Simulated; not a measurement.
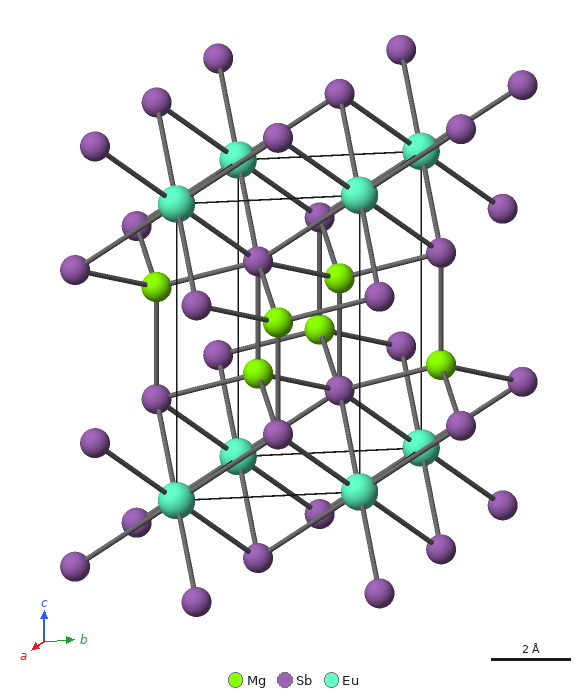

Ball-and-stick representation of a periodic structure, projected slightly off an axis. Thin lines show the conventional unit cell, with boundary atoms drawn in all their periodic places. The bonded neighbours beyond the faces are included. Cell: a = 4.76 Å, b = 4.76 Å, c = 7.83 Å, α = 90.00°, β = 90.00°, γ = 120.00°.

The geometry is that of a structure as deposited in the Crystallography Open Database, scaled to 104.1 % of the listed volume, without relaxation. It went into a calculation with the program.

**Notes on the structure:**

The solid is EuMg₂Sb₂. The structure has P-3m1 (No. 164) symmetry and a primitive hexagonal lattice. The structure is of the kind named CaAl₂Si₂ type. In the cell are 1 Eu, 2 Mg, 2 Sb, which makes 1 formula unit. Each Mg is bonded to four Sb in a tetrahedral arrangement at about 2.9 to 3.0 Å. Sb is linked to four Mg and three Eu (about 2.9 to 3.0 Å to Mg, 3.4 Å to Eu). Around each Eu lie six Sb in an octahedral arrangement at about 3.4 Å. The bonds build a three-dimensional framework.

Run with an electronic-structure code, DFT, PAW plane waves, r2SCAN+U and these settings: wavefunction cutoff 500 eV, k-points about 0.25 Å⁻¹ apart, Methfessel-Paxton smearing of 0.023 eV, U_eff = 4.71 eV on Eu f, collinear spins.

**Which atoms carry magnetic moments in this run, and how do they order?**

The state reached is antiferromagnetic. Sizes: Eu 7.0 μB; net moment 0.0 μB in the run's cell of 10 atoms.

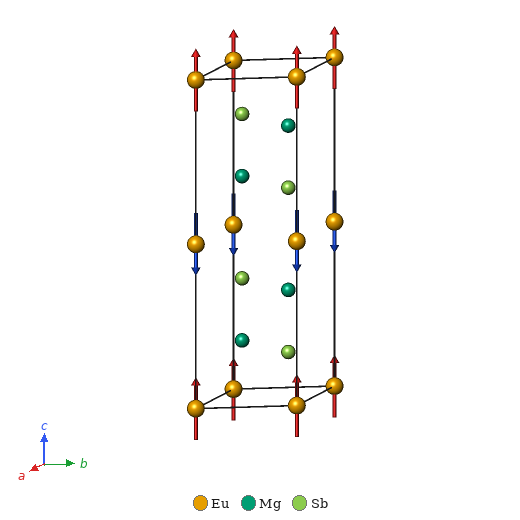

Site moments above 0.25 μB as arrows, small induced ones on non-metal atoms left out (red along the largest or up, blue against, purple across). The run's cell of 10 atoms is drawn, so axes and origin can differ from the first picture.

**What is the band gap, if any?**

A semiconductor at this level, with a gap of 1.01 eV on the k-mesh.

**Predict the Bader charges.**

Eu +1.35 e; Mg +1.55 e; Sb -2.23 e.

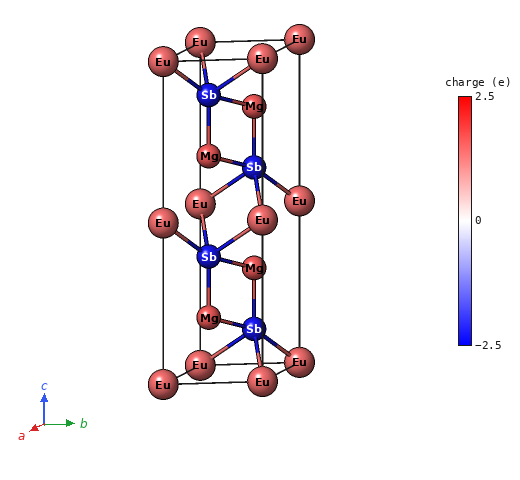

The atoms coloured by those charges. The run's cell of 10 atoms is drawn, so axes and origin can differ from the first picture.

**Is the structure relaxed at this level of theory?**

No. The largest force is 0.15 eV/Å, on Sb. The pressure is -1.3 GPa, so the cell would contract.

Timing: the run behind this (10 atoms in its input) took 3.5 min on 2 threads (processor not recorded). The program was a development build.
